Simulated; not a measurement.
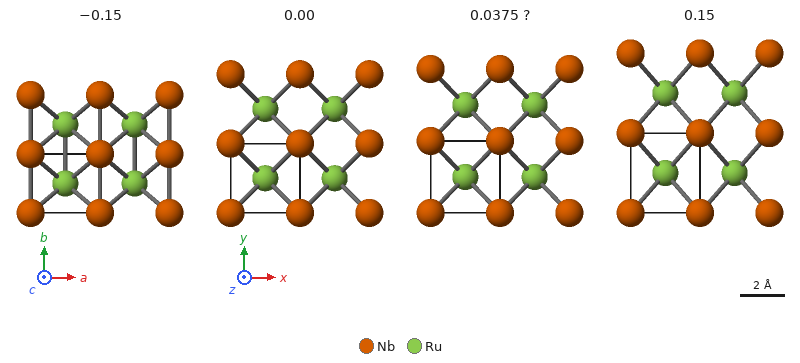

Solid NbRu (Pm-3m): the cell is strained along y alone, with the atoms kept at their fractional coordinates. x, y and z are the Cartesian axes of the input. A ball-and-stick model of the cell of the calculation, repeated 2 × 2 × 3 with one cell outlined, seen along the c axis.

Level of theory: DFT PBE, scalar-relativistic, plane waves, PAW. Settings: plane-wave cutoff 420 eV; k-point mesh 16 × 16 × 16; occupations gaussian; smearing width 0.15 eV; no spin polarisation. Energies (free energies at the smearing named) are counted from the cell as listed in its source, which wasn't relaxed.

```
 strain  ΔE (meV/atom)
−0.1500            364
−0.0750             51
 0.0000              0
 0.0375              ?
 0.1125            119
 0.1500            209
```

**Estimate the missing energy from the other rows, and compare with the calculation.**

A straight line between the two neighbours gives 40 meV/atom. A cubic through the four nearest rows (−0.0750, 0.0000, 0.1125, 0.1500) gives, with Lagrange weights, (−0.1000)(51) + (0.7500)(0) + (0.6000)(119) + (−0.2500)(209) = 14 meV/atom. The calculation gives 16 meV/atom, so the cubic is 2 meV/atom too low and the straight line 24 meV/atom too high, as the curve bends upwards here.

The whole profile:

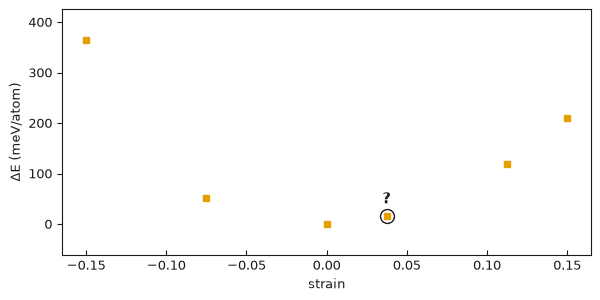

Timing: 6 of the runs behind this (PBE single point; inputs of 2 atoms) took 3.4 to 8.7 s of wall time each (median 6.1 s), on one thread (processor not recorded). Launch command: `dft run input.yaml --threads 1 --pin off --max-ram 1228MiB --backend cpu --events-out ev --progress --plain --runs-dir out`. The program was a development build.
